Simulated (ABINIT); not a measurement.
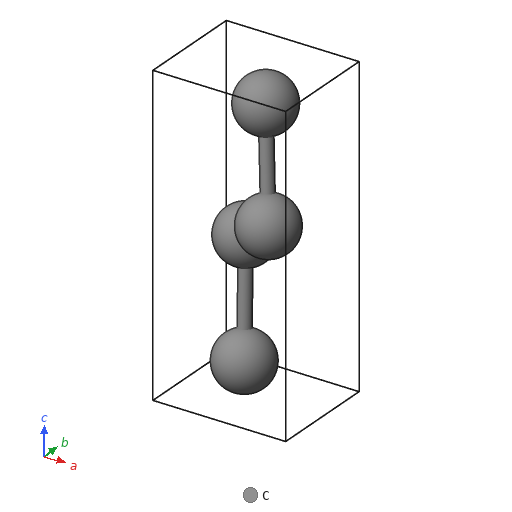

System: C, space group P1 (No. 1). The picture shows the cell.

Input of the run:
```
ndtset 3

pp_dirpath "./"
pseudos "C.upf"

acell 2.52209884 2.5220988432 4.1186 Angstrom
rprim
     1.0000000000     0.0000000000     0.0000000000
    -0.4999999994     0.8660254042     0.0000000000
     0.0000000000     0.0000000000     1.0000000000
ntypat 1
znucl 6
natom 4
typat 1 1 1 1
chkprim 0
chksymtnons 0
tolsym 1.0e-6
xred
   0.3295191800   0.6477670400   0.0640516100
   0.6812396100   0.3406134900   0.5625970100
   0.3341754500   0.6601534900   0.4445073400
   0.6550657600   0.3514659800   0.9288440400

ecut 31.0

ngkpt 10 10 6
nshiftk 1
shiftk 0.0 0.0 0.0

ixc 2

nband 8
occopt 1

nstep 80
diemac 6.0

prteig 0
prtebands 0
prtwf 0
prtden 0
prtpot 0

kptopt1 1
tolvrs1 1.0e-15
prtwf1 1

iscf2 -3
rfelfd2 2
rfdir2 1 1 1
getwfk2 1
kptopt2 2
nqpt2 1
qpt2 0.0 0.0 0.0
tolwfr2 1.0e-18
prtwf2 1

rfelfd3 3
rfdir3 1 1 1
getwfk3 1
getddk3 2
kptopt3 2
nqpt3 1
qpt3 0.0 0.0 0.0
tolvrs3 1.0e-8
```

Launched with:
```bash
abinit run.abi > log 2>&1
mrgddb < mrgddb.in > mrgddb.log 2>&1
anaddb anaddb.abi > anaddb.log 2>&1
```

Calculation (ABINIT 10.8.3): Born effective charges by linear response at the zone centre, in units of the proton charge, Cartesian axes of the given cell; plane-wave DFT, no spin polarisation. Level: LDA-PZ.

- k mesh: 10×10×6
- occupations: fixed
- potentials: PseudoDojo NC SR LDA v0.4.1 standard
- wave cutoff: 843.6 eV
- program settings: cutoff over hint 0.76

What does the calculation give for the mean Born effective charge of each atom? The cases: C 1; C 2; C 3; C 4.

C 3 and C 4 share the largest size, 0.05 e, and the charges add up to 0.00 e. The diagonal components of each atom differ by at most 0.06 e. The Born charge xx, in e, is 0.015 for C 1, −0.007 for C 2, 0.022 for C 3 and −0.030 for C 4. The Born charge zz, in e, is −0.018 for C 1, 0.009 for C 2, 0.078 for C 3 and −0.069 for C 4.

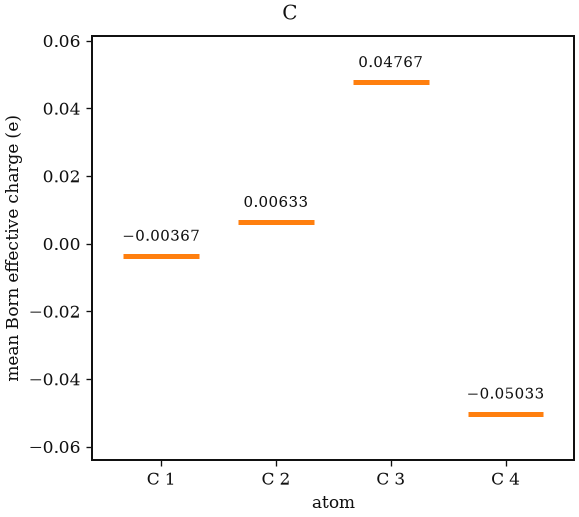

Caveats: cutoff too low for stress; the cutoff is too low for a sound stress, which is left out.

The ABINIT run behind this (4 atoms in its input) took 9.5 min on one thread of Arm Neoverse V1. The host was shared with other jobs, which can slow a run.
